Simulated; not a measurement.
Read the following structure.

```cif
data_structure
_symmetry_space_group_name_H-M 'F m -3 m'
_symmetry_Int_Tables_number 225
_cell_length_a 4.2936
_cell_length_b 4.2936
_cell_length_c 4.2936
_cell_angle_alpha 90.000
_cell_angle_beta 90.000
_cell_angle_gamma 90.000
_cell_volume 79.15
loop_
_atom_site_label
_atom_site_type_symbol
_atom_site_symmetry_multiplicity
_atom_site_Wyckoff_symbol
_atom_site_fract_x
_atom_site_fract_y
_atom_site_fract_z
_atom_site_occupancy
Zn1 Zn 4 a 0.00000 0.00000 0.00000 1
O1 O 4 b 0.50000 0.00000 0.00000 1
```

**Say what kind of structure these coordinates give.**

The structure is one of ZnO. Space group: Fm-3m (No. 225). Lattice: face-centred cubic. The structure type is rock salt (NaCl type). With Z = 4, the cell contains 4 Zn, 4 O. Zn is coordinated by six O in an octahedral arrangement at 2.15 Å. O sits among six Zn in an octahedral arrangement at 2.15 Å. The bonds build a three-dimensional framework.

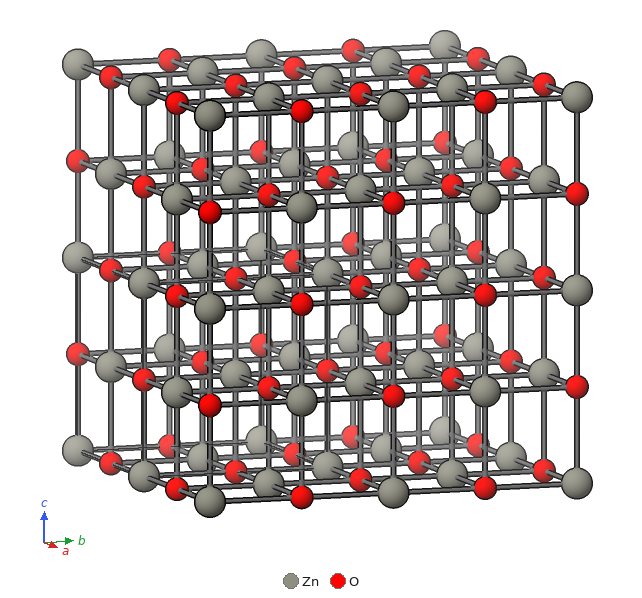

This ball-and-stick model is shown slightly off an axis. The picture spans 2×2×2 cells, one conventional unit cell being drawn with solid lines. Colours: zinc grey, oxygen red.

Origin of the cell: a structure as deposited in the Crystallography Open Database, with elements exchanged, so it need not be a known form of the compound. The geometry comes from a coarse first relaxation with DFT PBE+D3(BJ), scalar-relativistic, plane waves, PAW.

The PBE+D3(BJ) cell relaxation behind this (2 atoms in its input) took 33 s (wall time) on one thread (processor not recorded). The program was a development build.
